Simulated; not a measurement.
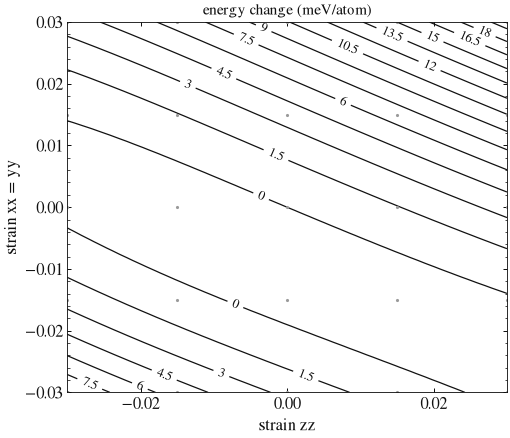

The figure shows the map of the energy change over strain zz and strain xx = yy.

Computed with an electronic-structure code: biaxial strain in the xy plane and strain along z of a crystal, fractional coordinates fixed, by plane-wave density functional theory with PAW datasets, free energies less that of the undisturbed cell, pressure positive in compression. Level: r2SCAN, no spin polarisation.

For which of these solids was it computed?
A. Ca, Im-3m (No. 229), 45.0 Å³/atom
B. BePd, Pm-3m (No. 221), 11.1 Å³/atom
C. Sr, Im-3m (No. 229), 57.0 Å³/atom

C, Sr: energy change from −0.66 meV/atom to 20.31 meV/atom. The others give: Ca, energy change from −3.74 meV/atom to 33.15 meV/atom; BePd, energy change from 0.00 meV/atom to 57.32 meV/atom.

For BePd, limits of the calculation: reference crystal is not relaxed.

For Ca, limits of the calculation: reference crystal is not relaxed.

For Sr, limits of the calculation: reference crystal is not relaxed.

Run times: 73 of the runs behind this (r2SCAN single point) took 5.6 to 28 s of wall time each (median 18 s), on one thread of Arm Neoverse V1 or Arm Neoverse V2. The hosts were shared, and the program was a development build.
